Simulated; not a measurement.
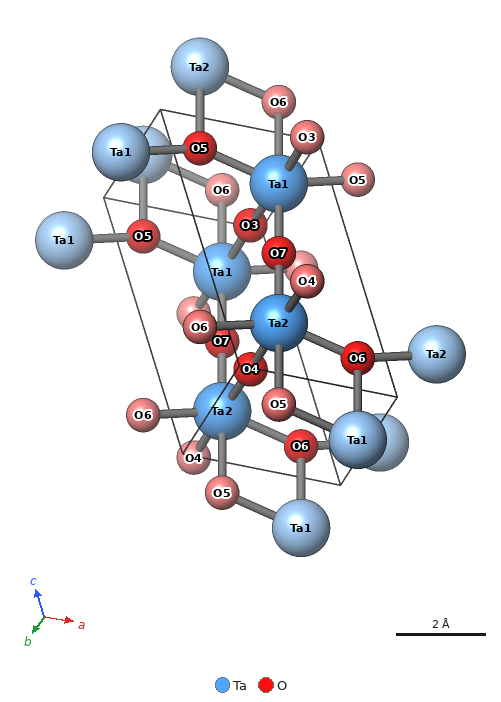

The structure (ball-and-stick view of the cell of the calculation, seen at an oblique angle; neighbours outside the cell are drawn fainter; atoms are numbered from 1 in the order of the input). Near neighbours in the crystal (not all of them lie inside the picture): Ta has 6 O at 1.90 to 2.22 Å; O has 2 Ta at 1.90 to 1.91 Å; O has 3 Ta at 1.97 to 2.22 Å.

Ta2O5: band-structure calculation (part 1 of 2)

- system: Ta2O5 (7 atoms in the cell)
- method: DFT, HSE06, plane waves, PAW, no spin polarisation (unnamed code)

The structure derives from a Materials Project entry. The geometry comes from this level: r2SCAN (a point of a series of strains). It belongs to a series of runs on one base structure; here: epitaxial_xy strain -1.0%. Figures and captions count atoms from 1; the log counts them from 0 in places.

## Log
```
Warning: output.stress: scf.convergence.dr2_threshold = 1e-7 eV (the SCF's general default) is looser than the 7e-10 eV advised for a printed stress (1e-10 eV for each atom of the cell: 7). What an SCF threshold leaves in a stress goes as its square root, and in the free energy as the threshold itself, and one threshold admits the most on a small cell: of the crystals measured, under no hybrid functional and no lock of the moments, on runs that ended without the residual-converged pass, on stresses that held no estimate of that error, the worst erred by over 100 MPa in a component at 1e-7 eV an atom and by under 5 at 1e-10. Set scf.convergence.dr2_threshold to 7e-10 eV or tighter. The threshold is an SCF's pass mark: one that does not reach it within its budget of iterations ends unconverged, or closes short of it on a stop that the run arms, and scf.convergence.dr2_threshold's page says what that costs each kind of run
Warning: output.stress: scf.exx.energy_threshold = 1e-6 eV is looser than the 7e-8 eV advised for a stress under a hybrid functional (1e-8 eV for each atom of the cell: 7). Every SCF of the exchange loop can meet its threshold on dr2 while the loop round them stops early: no threshold on dr2 bounds what that leaves in the stress. Set scf.exx.energy_threshold to 7e-8 eV or tighter. The threshold is the loop's pass mark: a loop that does not reach it within its budget of cycles ends unconverged, and scf.exx.energy_threshold's page has the law
scf.n_extra_bands = 5 over 28 filled bands (N_el = 56.0): the run solves 33 bands
Engine: dft, x86_64-unknown-linux-gnu
Pseudopotentials: kind: paw
Pseudopotential: Ta, paw, valence charge 13, recommended cutoff 420 eV (normal), Ta.paw
Pseudopotential: O, paw, valence charge 6, recommended cutoff 420 eV (normal), O.paw
Functional definition: HSE06
  parameter a = 0.25
  parameter omega = 0.11/bohr
  exchange = pbe_x - a*pbe_x_sr(omega) + a*exact_x_sr(omega)
  correlation = pbe_c
davidson cushion auto → on  (no smearing: the cushion is to keep the highest requested band from converging to the state above it; pin scf.eigensolver.cushion to override)
Crystal: 7 atoms, lattice volume = 95.175 Å³
Basis set: ecut = 420 eV, 1867 PW (Γ), exchange–correlation on 54×54×96 points (8 copies of the dense FFT grid, shifted against one another)
Bands: 33, of which v1, the nominal top of the filled ones, is band 28 counted from 1 (27 counted from 0)
Symmetry: 4 space group operations
Space group: P2/m (ITA 10), of the structure as read, at distance tolerance 4.6e-5 Å
k-points: 30 of 64
Non-local potential: Ta, projectors of the file, l = 0: 3, l = 1: 2, l = 2: 2, l = 3: 1
Non-local potential: O, projectors of the file, l = 0: 2, l = 1: 2, l = 2: 1
PAW form: soft (Blöchl's): semilocal exchange-correlation on the pseudo side does not see the compensation charge
PAW frozen core: Ta, regenerated for the run's functional, and the local potential with it (the file was generated under x = pbe(κ = 0.804, μ = 0.2195149727645171), c = pbe(β = 0.06672455060314922))
PAW frozen core: O, regenerated for the run's functional, and the local potential with it (the file was generated under x = pbe(κ = 0.804, μ = 0.2195149727645171), c = pbe(β = 0.06672455060314922))
PAW one-centre angular grid: Ta, 590 points (default); XC on 64 Gauss nodes
PAW one-centre angular grid: O, 110 points (default); XC on 96 Gauss nodes
Initial density: superposition of atomic densities (neutral atoms: chi_scale 0, normalization atom), corrected by the library's trained network
Initial wavefunctions: pseudopotential atomic-orbital guess
Functional: x = pbe(κ = 0.804, μ = 0.2195149727645171), c = pbe(β = 0.06672455060314922), warm-up for x = pbe(κ = 0.804, μ = 0.2195149727645171) + 0.25 (exact − pbe) at short range (hse, ω = 0.20786987370883472 Å⁻¹), c = pbe(β = 0.06672455060314922); HSE06 as pw.x's `hse` composes it (authors' and Libxc's form: `xc: wpbeh`)
SCF iter   1: F=—  HF=-22709.045326 eV  |F-HF|=—  |Δ(HF+E_count)|=         —  Δρ=6.13e-3  dr2=3.68e-2  ethr=1.77e-3  ⟨swp⟩=6.0  Hψ=4449  notcnv=0
preconditioner: auto → none  [insulator: Δε(μ)=2.472 eV  Ē_g=11.202 eV  n_scr=26 (ndim 8)  ℏωp=24.1 eV  f_vac=0.155]
SCF iter   2: F=—  HF=-22709.044346 eV  |F-HF|=—  |Δ(HF+E_count)|=   9.81e-4  Δρ=5.34e-3  dr2=2.34e-2  ethr=6.57e-5  ⟨swp⟩=4.2  Hψ=3191  notcnv=0  defer=3
iter 3 solved again at ethr=1.33e-6 eV; its pass at ethr=4.18e-5 eV (dr2=7.47e-4 eV) is discarded
SCF iter   3: F=—  HF=-22709.039268 eV  |F-HF|=—  |Δ(HF+E_count)|=   5.08e-3  Δρ=1.24e-3  dr2=7.58e-4  ethr=1.33e-6  ⟨swp⟩=3.3  Hψ=4931  notcnv=0
SCF iter   4: F=-22709.039201 eV  HF=-22709.039569 eV  |F-HF|=3.68e-4  |Δ(HF+E_count)|=   3.01e-4  Δρ=7.73e-4  dr2=5.13e-4  ethr=1.33e-6  ⟨swp⟩=3.2  Hψ=2671  notcnv=0
SCF 1 stopped early in 4 iterations: F = -22709.039201 eV  dr2 = 5.13e-4
  greatest PAW one-centre occupation: 0.998 electrons in one spin orbital (limit 2), on the Ta atom at site 1 (counted from 0), in its partial waves of l = 0
Initial density: handed on by an earlier stage of this run
Initial wavefunctions: those handed on with the density
Functional: x = pbe(κ = 0.804, μ = 0.2195149727645171) + 0.25 (exact − pbe) at short range (hse, ω = 0.20786987370883472 Å⁻¹), c = pbe(β = 0.06672455060314922); HSE06 as pw.x's `hse` composes it (authors' and Libxc's form: `xc: wpbeh`)
Exchange kernel: α = 0.2500, screened, ω = 0.2079 Å⁻¹, Wigner–Seitz truncation, v(0) = 1035.3468 eV·Å³, q-mesh 4×4×4, nearest image of the exchange supercell L = 15.20 Å, pair-density grid 20×20×32, without the augmentation charges, whose exchange is taken in its separable form by FFT convolution over the k-point mesh (sized by the pseudopotential files, 25×25×45 at the most), smooth part of the exact exchange by density-matrix convolution in up to 3.25 GiB of GPU memory as planned if the GPU has room (build and FFT work areas not counted)
Frozen-core exchange: fock
SCF iter   1: F=—  HF=-22709.408235 eV  |F-HF|=—  |Δ(HF+E_count)|=         —  Δρ=1.30e-2  dr2=2.52e-1  ethr=9.15e-6  ⟨swp⟩=6.2  Hψ=4746  notcnv=0
preconditioner: auto → none  [insulator: Δε(μ)=4.087 eV  Ē_g=13.478 eV  n_scr=26 (ndim 8)  ℏωp=24.1 eV  f_vac=0.154]
SCF iter   2: F=—  HF=-22709.339884 eV  |F-HF|=—  |Δ(HF+E_count)|=   6.84e-2  Δρ=9.98e-3  dr2=7.49e-2  ethr=9.15e-6  ⟨swp⟩=5.0  Hψ=4209  notcnv=0
SCF iter   3: F=—  HF=-22709.324408 eV  |F-HF|=—  |Δ(HF+E_count)|=   1.55e-2  Δρ=2.50e-3  dr2=7.21e-3  ethr=9.15e-6  ⟨swp⟩=4.3  Hψ=3456  notcnv=0
SCF iter   4: F=—  HF=-22709.352986 eV  |F-HF|=—  |Δ(HF+E_count)|=   2.86e-2  Δρ=2.15e-3  dr2=5.28e-3  ethr=6.06e-6  ⟨swp⟩=3.5  Hψ=3055  notcnv=0
SCF iter   5: F=—  HF=-22709.351381 eV  |F-HF|=—  |Δ(HF+E_count)|=   1.60e-3  Δρ=5.57e-4  dr2=2.29e-4  ethr=6.06e-6  ⟨swp⟩=3.0  Hψ=2523  notcnv=0
SCF iter   6: F=—  HF=-22709.351771 eV  |F-HF|=—  |Δ(HF+E_count)|=   3.90e-4  Δρ=3.86e-4  dr2=1.07e-4  ethr=3.43e-7  ⟨swp⟩=3.9  Hψ=3031  notcnv=0
SCF iter   7: F=-22709.351740 eV  HF=-22709.351742 eV  |F-HF|=1.42e-6  |Δ(HF+E_count)|=   2.89e-5  Δρ=6.40e-5  dr2=4.72e-6  ethr=1.86e-7  ⟨swp⟩=3.0  Hψ=2319  notcnv=0
SCF 2 stopped early in 7 iterations: F = -22709.351740 eV  dr2 = 4.72e-6
  Residual-converged pass: ⟨swp⟩=4.6  Hψ=3485  notcnv=0  max |occ|·‖R‖ = 6.5e-6 eV (tolerance 6.7e-6 eV)  dr2=4.49e-6  dr2_onsite=2.66e-7  max |Δocc| = 0.0e0
  greatest PAW one-centre occupation: 0.997 electrons in one spin orbital (limit 2), on the Ta atom at site 1 (counted from 0), in its partial waves of l = 0
hybrid outer 1: dexx = +3.185e-2 eV, tail = 4.80e-5 eV
Exchange kernel: α = 0.2500, screened, ω = 0.2079 Å⁻¹, Wigner–Seitz truncation, v(0) = 1035.3468 eV·Å³, q-mesh 4×4×4, nearest image of the exchange supercell L = 15.20 Å, pair-density grid 20×20×32, without the augmentation charges, whose exchange is taken in its separable form by FFT convolution over the k-point mesh (sized by the pseudopotential files, 25×25×45 at the most), smooth part of the exact exchange by density-matrix convolution in up to 3.25 GiB of GPU memory as planned if the GPU has room (build and FFT work areas not counted)
Frozen-core exchange: fock
SCF iter   1: F=—  HF=-22709.351194 eV  |F-HF|=—  |Δ(HF+E_count)|=         —  Δρ=8.15e-5  dr2=5.15e-6  ethr=4.29e-7  ⟨swp⟩=3.2  Hψ=2303  notcnv=0
preconditioner: auto → none  [insulator: Δε(μ)=3.750 eV  Ē_g=13.221 eV  n_scr=26 (ndim 8)  ℏωp=24.1 eV  f_vac=0.157]
SCF iter   2: F=—  HF=-22709.351193 eV  |F-HF|=—  |Δ(HF+E_count)|=   8.56e-7  Δρ=3.04e-5  dr2=3.91e-7  ethr=8.77e-9  ⟨swp⟩=3.7  Hψ=2907  notcnv=0
SCF iter   3: F=—  HF=-22709.351194 eV  |F-HF|=—  |Δ(HF+E_count)|=   9.25e-7  Δρ=1.74e-5  dr2=1.85e-7  ethr=5.39e-10  ⟨swp⟩=4.4  Hψ=3253  notcnv=0  defer=1
SCF iter   4: F=—  HF=-22709.351194 eV  |F-HF|=—  |Δ(HF+E_count)|=   4.81e-8  Δρ=5.71e-6  dr2=2.70e-8  ethr=3.23e-10  ⟨swp⟩=3.2  Hψ=2663  notcnv=0
SCF iter   5: F=—  HF=-22709.351194 eV  |F-HF|=—  |Δ(HF+E_count)|=   6.01e-9  Δρ=1.76e-6  dr2=2.76e-9  ethr=4.07e-11  ⟨swp⟩=3.0  Hψ=2505  notcnv=0
SCF iter   6: F=-22709.351194 eV  HF=-22709.351194 eV  |F-HF|=5.17e-9  |Δ(HF+E_count)|=   2.66e-8  Δρ=2.42e-6  dr2=5.73e-9  ethr=1.86e-12 (applied; sched 1.37e-12)  ⟨swp⟩=5.4  Hψ=3727  notcnv=0  defer=2
SCF 3 converged in 6 iterations: F = -22709.351194 eV  dr2 = 5.73e-9
  Residual-converged pass: ⟨swp⟩=2.3  Hψ=2028  notcnv=0  max |occ|·‖R‖ = 8.3e-7 eV (tolerance 8.3e-7 eV)  dr2=5.73e-9  dr2_onsite=3.16e-10  max |Δocc| = 0.0e0
hybrid outer 2: dexx = +1.149e-6 eV, tail = 2.40e-8 eV, Δε = 2.56e-3 eV (about 6.27e-5 eV left of the loop's levels), ΔF = 4.30e-3 eV/Å (tail 1.02e-3)
Exchange kernel: α = 0.2500, screened, ω = 0.2079 Å⁻¹, Wigner–Seitz truncation, v(0) = 1035.3468 eV·Å³, q-mesh 4×4×4, nearest image of the exchange supercell L = 15.20 Å, pair-density grid 20×20×32, without the augmentation charges, whose exchange is taken in its separable form by FFT convolution over the k-point mesh (sized by the pseudopotential files, 25×25×45 at the most), smooth part of the exact exchange by density-matrix convolution in up to 3.25 GiB of GPU memory as planned if the GPU has room (build and FFT work areas not counted)
Frozen-core exchange: fock
SCF iter   1: F=—  HF=-22709.351194 eV  |F-HF|=—  |Δ(HF+E_count)|=         —  Δρ=4.30e-6  dr2=1.35e-8  ethr=2.15e-10  ⟨swp⟩=4.2  Hψ=2368  notcnv=0
SCF iter   2: F=-22709.351194 eV  HF=-22709.351194 eV  |F-HF|=2.91e-11  |Δ(HF+E_count)|=   3.67e-9  Δρ=4.85e-7  dr2=2.12e-10  ethr=2.31e-11  ⟨swp⟩=3.0  Hψ=2632  notcnv=0
SCF 4 converged in 2 iterations: F = -22709.351194 eV  dr2 = 2.12e-10
  Residual-converged pass: ⟨swp⟩=3.1  Hψ=2659  notcnv=0  max |occ|·‖R‖ = 9.2e-7 eV (tolerance 9.3e-7 eV)  dr2=2.09e-10  dr2_onsite=9.42e-12  max |Δocc| = 0.0e0
  greatest PAW one-centre occupation: 0.997 electrons in one spin orbital (limit 2), on the Ta atom at site 0 (counted from 0), in its partial waves of l = 0
```

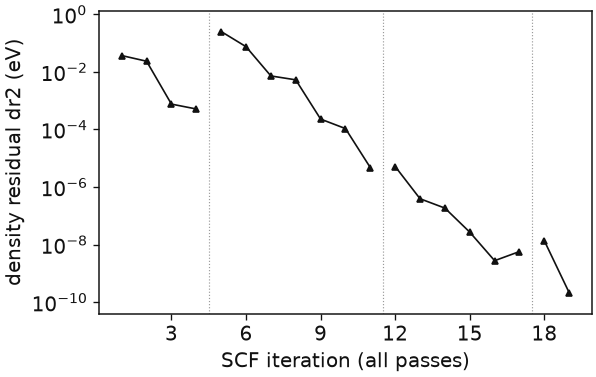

Convergence of the self-consistent field: density residual dr2 against the SCF iteration. The run starts with a semilocal functional; after that each stretch between dotted lines is one SCF of the hybrid functional between two exact rebuilds of the exchange operator by the outer loop. Early passes are stopped at a loose threshold. The passes take 4, 7, 6 and 2 iterations.

```
hybrid outer 3: dexx = +7.007e-10 eV, tail = 4.50e-10 eV, Δε = 1.23e-4 eV (about 2.02e-5 eV left of the loop's levels), ΔF = 8.85e-5 eV/Å (tail 1.95e-4)
the search or the solves at the SCF's close seem to have found levels that the self-consistency loop had missed (the run counts 3). By its estimate they hold under 1e-12 electrons; where the run keeps them, the occupations were computed again with them
NSCF: frozen V_eff on 10 k-points
hybrid SCF converged: 3 outer / 15 inner (+4 warm-up), last move |dexx| = 7.01e-10 eV, tail = 4.50e-10 eV
Stability not checked: this state was not tested for a lower state beside it, because the functional holds exact exchange (a hybrid, or Hartree-Fock), whose exchange loop this test does not read (fock_operator; see scf.lower_state_search)
Free energy (F): -22709.351194 eV
Frozen-core exchange: fock
Harris-Foulkes:  -22709.351194 eV  (|F-HF|=2.91e-11)
Internal energy: -22709.351194 eV  (E = F + TS)
E sigma→0 (E₀):  -22709.351194 eV
Fermi energy:    6.249140 eV
--- Per-component energies (eV) ---
  E_band       = -648.739283
  E_kinetic    = 1605.768183
  E_local      = -4384.827779  (includes V_loc(G=0)·N_el)
  E_nonlocal   = 267.359253
  E_hartree    = 1629.767887
  E_xc         = -642.047060
  E_vxc        = -695.314992  (∫ρ·V_xc dr)
  E_exx        = -169.587051  (= α·E_x^exact, valence–valence)
  E_paw        = -17576.828161  (= ΣΔE_a)
  E_vpaw       = -362.097992  (= ΣTr[D̂ρ^β])
  E_aug_tail   = 0.012399  (compensation charges beyond the density's cutoff)
  E_ewald      = -3432.129596
  E_core_change = -6.839271  (= ΣΔE_core)
  E_smearing   = -0.000000  (= −TS)
  E_closure    = 0.000001  (closes the sum)
  Σ components = -22709.351194   (vs F -22709.351194, Δ=0.00e0)
--- Forces (eV/Å), atoms counted from 1 ---
  atom   1  Ta     0.00063819    -0.00000000    -0.04855849
  atom   2  Ta    -0.00063819     0.00000000     0.04855849
  atom   3  O     -0.00054972     0.00000000    -0.00512698
  atom   4  O      0.00054972    -0.00000000     0.00512698
  atom   5  O      0.00020750    -0.00000000     0.03974822
  atom   6  O     -0.00020750     0.00000000    -0.03974822
  atom   7  O     -0.00000000     0.00000000     0.00000000
  max |Σ_I F_I| component: 1.08e-19 eV/Å
--- Stress (GPa, compression-positive) ---
        2.902910      -0.000000      -0.027064
       -0.000000       6.238564       0.000000
       -0.027064       0.000000      -0.938374
  P = ⅓ Tr σ = 2.7344 GPa (27.344 kbar)
--- Band table (eV; the first three rows and the last of 30) ---
  k-point 0: bands = ["-64.5422", "-64.5329", "-29.9633", "-29.7421", "-29.6806", "-29.6665", "-29.6311", "-29.6047", "-13.9175", "-13.0664", "-12.5255", "-12.4646", "-12.2769", "0.8033", "0.9094", "1.0441", "2.7560", "2.8870", "3.5242", "3.6760", "4.0764", "4.3353", "4.6302", "5.1220", "5.2807", "5.3270", "5.6130", "5.6372", "10.0399", "10.4421", "10.6096", "12.2867", "12.5065"]
  k-point 1: bands = ["-64.5419", "-64.5332", "-29.9261", "-29.7453", "-29.7064", "-29.6772", "-29.6285", "-29.6073", "-13.8288", "-13.0687", "-12.5593", "-12.5195", "-12.2779", "0.0894", "0.9320", "1.8318", "2.8137", "3.1502", "3.4676", "3.4935", "3.9644", "4.3617", "4.7495", "5.1940", "5.2242", "5.2816", "5.5525", "5.5653", "10.0185", "10.4665", "10.5726", "12.4034", "12.4157"]
  k-point 2: bands = ["-64.5416", "-64.5335", "-29.8638", "-29.7714", "-29.7483", "-29.6742", "-29.6250", "-29.6108", "-13.7249", "-13.0716", "-12.6656", "-12.5149", "-12.2807", "-0.1879", "0.8363", "2.4006", "2.8834", "3.2437", "3.4001", "3.5626", "3.6890", "4.3889", "4.9268", "5.0590", "5.2841", "5.3358", "5.4217", "5.4899", "9.9993", "10.4889", "10.5412", "12.3231", "12.5151"]
  k-point 29: bands = ["-64.5352", "-64.5346", "-29.9455", "-29.9166", "-29.7862", "-29.7804", "-29.7610", "-29.6938", "-12.6876", "-12.2558", "-11.9782", "-10.7180", "-10.7054", "-0.1187", "-0.0593", "0.1091", "0.2548", "0.7946", "0.8999", "0.9140", "2.0150", "2.4145", "2.6964", "3.5029", "4.1852", "5.5121", "6.1442", "6.2487", "11.0632", "13.0643", "13.7650", "14.4577", "14.6427"]
```

Run time: the HSE06 single point behind this (7 atoms in its input) needed 34 s (wall time) on one NVIDIA H100 GPU, with 2 threads of AMD EPYC 7R13 (Zen 3). The host was shared, so the time is rough. The unnamed code was a development build.
